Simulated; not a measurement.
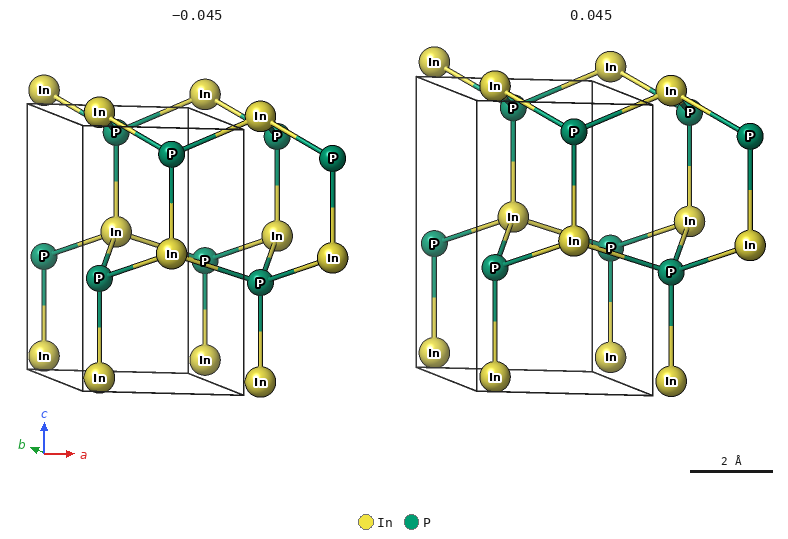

A crystal of InP (set up in P6_3mc), under equal strain along all axes (cell held, atoms relaxed), with energies (extrapolated to zero smearing) counted from the relaxed crystal, which is the row at zero. The picture shows the first and the last member. A ball-and-stick model of the cell of the calculation, repeated 2 × 2 × 1 with one cell outlined, seen slightly off an axis.

Computed with an electronic-structure code: DFT PBE, scalar-relativistic, plane waves, PAW. (plane-wave cutoff 420 eV; k-point mesh 12 × 12 × 6; occupations gaussian; smearing width 0.02 eV; no spin polarisation; atoms relaxed in a fixed cell; force threshold 0.008 eV/Å)

```json
{"strain": "−0.045", "energy (meV/atom)": "105.35", "a (Å)": "4.018", "c (Å)": "6.592"}
{"strain": "−0.03", "energy (meV/atom)": "44.20", "a (Å)": "4.081", "c (Å)": "6.695"}
{"strain": "−0.015", "energy (meV/atom)": "10.41", "a (Å)": "4.144", "c (Å)": "6.799"}
{"strain": "0.0", "energy (meV/atom)": "0.00", "a (Å)": "4.207", "c (Å)": "6.902"}
{"strain": "0.015", "energy (meV/atom)": "9.42", "a (Å)": "4.271", "c (Å)": "7.006"}
{"strain": "0.03", "energy (meV/atom)": "?", "a (Å)": "?", "c (Å)": "?"}
{"strain": "0.045", "energy (meV/atom)": "75.59", "a (Å)": "4.397", "c (Å)": "7.213"}
```

### Estimate the missing row from the others, and compare with the calculation.

A parabola through three neighbouring rows (0.0, 0.015, 0.045) gives, with Lagrange weights, (−0.3333)(0.00) + (1.0000)(9.42) + (0.3333)(75.59) = 34.61 meV/atom. The calculation gives 35.57 meV/atom (a = 4.334 Å, c = 7.109 Å). The estimate is 0.96 meV/atom too low. From the first member to the last: In–P 2.467 → 2.709 Å.

The whole series:

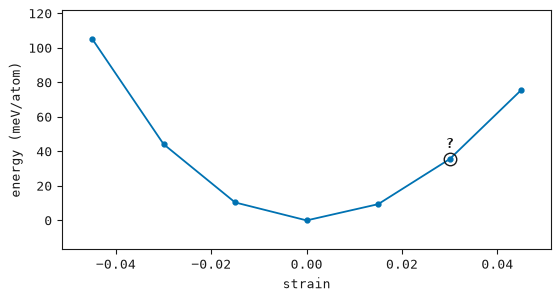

Wall time of the runs with 4 atoms in the input, where recorded: PBE single point, 14 s; PBE relaxation (6 runs), 26 to 37 s each. They ran on one thread of Intel Xeon Platinum 8488C (Sapphire Rapids). Launch command: `dft run input.yaml --threads 1 --pin off --max-ram 2560MiB --backend cpu --events-out ev --progress --plain --runs-dir out`. This isn't a like-for-like benchmark. The hosts were shared, so the times are rough. The program was a development build.
